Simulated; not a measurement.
This input was run:

```yaml
crystal:
  lattice:
    - [3.49446173, 0.0, 0.0]
    - [0.0, 3.49446173, 0.0]
    - [0.0, 0.0, 6.11629389]
  atoms:
    - { symbol: Pt, position: [0.0, 0.5, 0.0] }
    - { symbol: Pt, position: [0.5, 0.0, 0.5] }
    - { symbol: S, position: [0.0, 0.0, 0.25] }
    - { symbol: S, position: [0.0, 0.0, 0.75] }
kpoints:
  mp_grid: { grid: [8, 8, 5] }
  band_path:
    path:
      - [0.0, 0.0, 0.0]
      - [0.0, 0.5, 0.0]
      - [0.5, 0.5, 0.0]
      - [0.0, 0.0, 0.0]
      - [0.0, 0.0, 0.5]
      - [0.0, 0.5, 0.5]
      - [0.5, 0.5, 0.5]
      - [0.0, 0.0, 0.5]
    npoints: 10
scf:
  occupations: { method: fermi_dirac, width: 0.05 }
hamiltonian:
  xc: pbesol
  pseudopotentials: { kind: all_electron, lapw: { basis_error: 0.002 } }
output:
  forces: true
  stress: true
  eigenvalues: true
```

System: PtS, space group P4_2/mmc, 4 atoms in the cell.

Method: PBEsol, all-electron LAPW, no spin polarisation, no spin-orbit coupling, 8×8×5 k mesh, Fermi-Dirac smearing of 0.05 eV.

What will the band structure look like? The path is Γ–X–M–Γ–Z–R–A–Z.

A semiconductor. The gap along this path is 0.45 eV and direct: both edges lie at M. Two bands meet at the valence-band top at M: it is doubly degenerate (spin aside). The top valence band spans 1.6 eV and the lowest conduction band 3.0 eV. The direct gaps are 1.90 eV at A, 2.63 eV at R and 0.45 eV at M.

Spin-orbit coupling is left out, which matters for Pt. LDA, GGA and most meta-GGA functionals understate gaps. The cell comes from a database of computed structures, and whether it is the stable form of this composition wasn't checked.

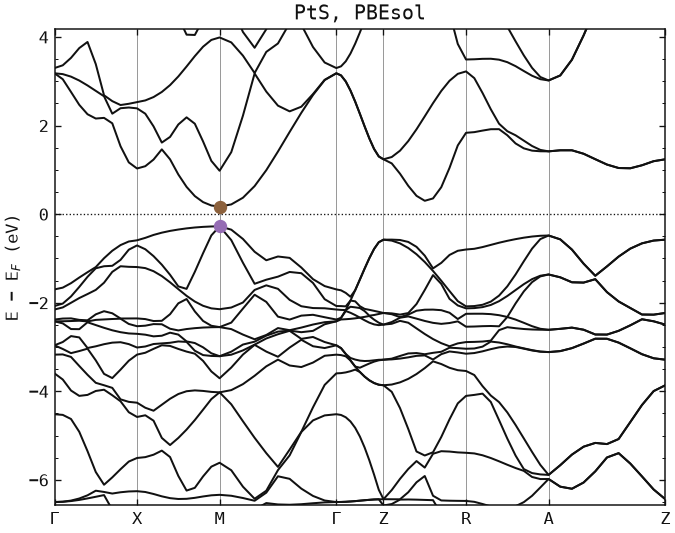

Band structure. Energies are counted from the Fermi level. The path runs straight from each named point to the next.

The PBEsol band structure behind this (4 atoms in its input) needed 41 s of wall time on 2 threads of Intel Xeon Platinum 8259CL (Skylake/Cascade Lake), with a peak memory of 0.65 GiB. Launch command: `dft run input.yaml --threads 2 --pin off --max-ram 6144MiB --backend cpu --events-out ev --progress --plain --runs-dir out`. The host was shared, and the program was a development build.
